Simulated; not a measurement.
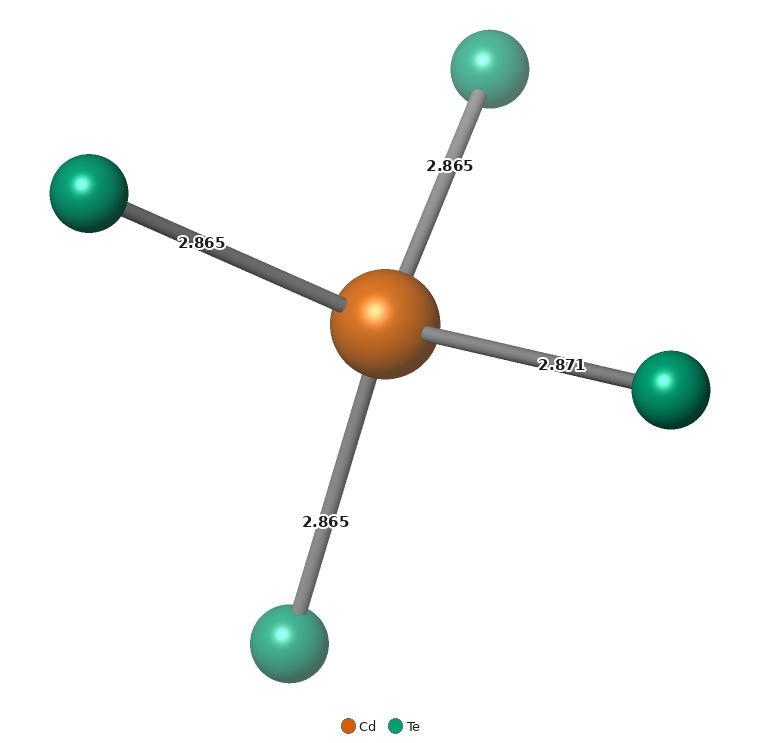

The surroundings of site Cd1 (at 0.667, 0.333, 0.501) in CdTe (P6_3mc), with bond lengths in Å.

The cell is taken from the end point of a relaxation with the program, DFT PBE, scalar-relativistic, plane waves, PAW.

```yaml
crystal:
  lattice:
    - [4.67402, 0.00000, 0.00000]
    - [-2.33701, 4.04782, 0.00000]
    - [0.00000, 0.00000, 7.66506]
  atoms:
    - { symbol: Cd, position: [0.66667, 0.33333, 0.50123] }
    - { symbol: Cd, position: [0.33333, 0.66667, 0.00123] }
    - { symbol: Te, position: [0.66667, 0.33333, 0.87577] }
    - { symbol: Te, position: [0.33333, 0.66667, 0.37577] }
```

Bond valence s = exp((R0 − d)/b), R0 fitted to published crystal structures with b = 0.37 Å; R0 in Å: Cd2+–Te 2.556.

> Calculate the bond-valence sum of Cd1 from the bonds drawn.

3 × 0.434 + 1 × 0.427 = 1.73 v.u., against a formal valence of 2: underbonded (bonds long for this ion) by 0.27.

> And over the whole structure?

```json
{"site": "Cd1", "x, y, z": "0.667, 0.333, 0.501", "formal valence": "+2", "bond-valence sum": "1.73", "difference": "-0.27"}
{"site": "Te1", "x, y, z": "0.667, 0.333, 0.876", "formal valence": "−2", "bond-valence sum": "1.73", "difference": "-0.27"}
```

These sums include all anions within 5 Å. The global instability index (root mean square of the differences over all atoms) is 0.27 v.u.: above 0.2, which by the usual rule of thumb marks a strained structure, or a parameter that doesn't suit the bond. Cells relaxed with PBE tend to have slightly long bonds, which would lower such sums; a cell held at other lengths needn't follow.

Run time: the PBE cell relaxation behind this (8 atoms in its input) needed 3 min (wall time) on one thread of Arm Neoverse V2, with a peak memory of 0.95 GiB. Command: `dft run input.yaml --threads 1 --pin off --max-ram 2560MiB --backend cpu --events-out ev --progress --plain --runs-dir out`. The host was shared, so the time is rough. The program was a development build.
